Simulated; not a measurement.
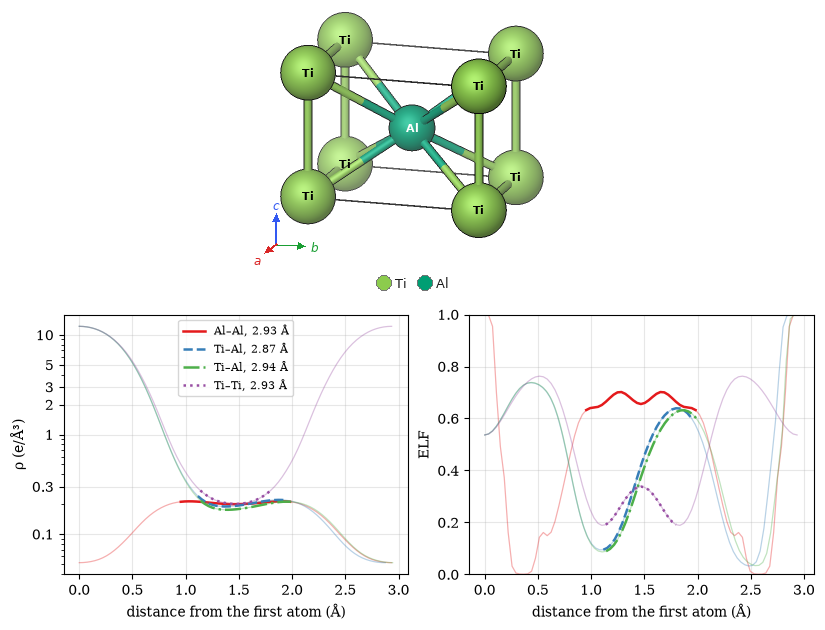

Figure 1: TiAl. Valence charge density (pseudo) and electron localisation function along straight lines between neighbouring atoms. Thin, pale parts lie inside the atomic spheres. The structure is drawn too.

Space group Pmm2; changed on purpose from its base cell (mode 4 frozen in at -0.042 Å, equal normal strain along x and y +0.0400); computed pressure about −8 GPa in this cell; computed without spin polarisation; PAW files of the earlier set (soft_1).

Level of theory: DFT PBE, scalar-relativistic, plane waves, PAW.

The density is the valence pseudo-density of a PAW calculation; it isn't the true density close to the nuclei.

What can be read from the curves?

Al–Al (2.93 Å): the density is about 0.2 e/Å³ at the midpoint; the ELF peaks at about 0.70 between the atoms.
Ti–Al (2.87 Å): ρ at the midpoint is about 0.19 e/Å³; the ELF is about 0.40 at the midpoint.
Ti–Al (2.94 Å): ρ is about 0.18 e/Å³ halfway; the ELF is about 0.40 at the midpoint.
Ti–Ti (2.93 Å): ρ at the midpoint is about 0.2 e/Å³; the ELF is about 0.35 at the midpoint.

Time and hardware: the PBE single point behind this (2 atoms in its input) took 17 s (wall time) on one thread of Intel Xeon 6975P-C (Granite Rapids), with a peak memory of 0.71 GiB. Command: `dft run input.yaml --threads 1 --pin off --max-ram 2048MiB --backend cpu --events-out ev --progress --plain --runs-dir out`. The host was shared, and the program was a development build.
